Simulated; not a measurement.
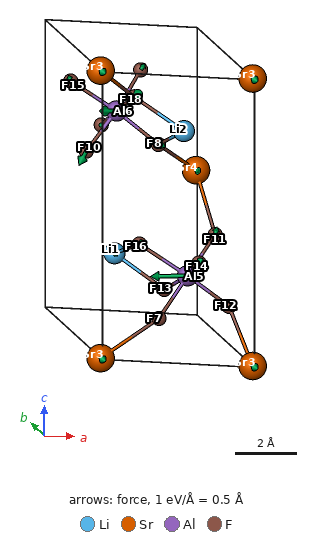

Starting geometry of solid SrLiAlF6 (set up in P1) with the computed forces as green arrows. The picture is a ball-and-stick view of the cell of the calculation, seen from a free direction.

Computed with DFT PBEsol, scalar-relativistic, plane waves, PAW. Set-up: plane-wave cutoff 420 eV; k-point mesh 3 × 3 × 2; occupations gaussian; smearing width 0.02 eV; mesh shifted by (0, 0, 0.5); no spin polarisation; atoms relaxed in a fixed cell; force threshold 0.03 eV/Å; at most 25 steps.

### What follows when this structure is relaxed?

It isn't relaxed: the largest force vector, on an Al atom, is 2.55 eV/Å. The final displacements follow the starting forces only in part (cosine between the two patterns 0.76). After 3 accepted moves (4 points after the start) the energy has fallen by 20.7 meV per atom. Largest force component: 2.5 eV/Å at the start, 0.0018 eV/Å at the end. 1 step only repeated the SCF at the same geometry. The atom that moves furthest is an Al atom (0.10 Å along [−3 1 0]). By element the largest moves are Al 0.10 Å, F 0.10 Å, Sr 0.09 Å, Li 0.06 Å. The cell doesn't change. Some distances before and after: F–Sr 2.328 → 2.419 Å, Al–F 1.909 → 1.818 Å, F–Sr 2.506 → 2.420 Å, Al–F 1.734 → 1.818 Å. Bond angles that change, for instance: F–Al–F 167.8° → 173.9°, Li–F–Sr 116.3° → 122.3°, F–Al–F 79.5° → 85.4°. The space group (tolerance 0.01 Å) goes from P1 (No. 1) to P-31c (No. 163). The run took 4.8 s on 8 threads of AMD EPYC 9R45 96-Core Processor (Zen 5) (shared host), peak memory 0.98 GiB.
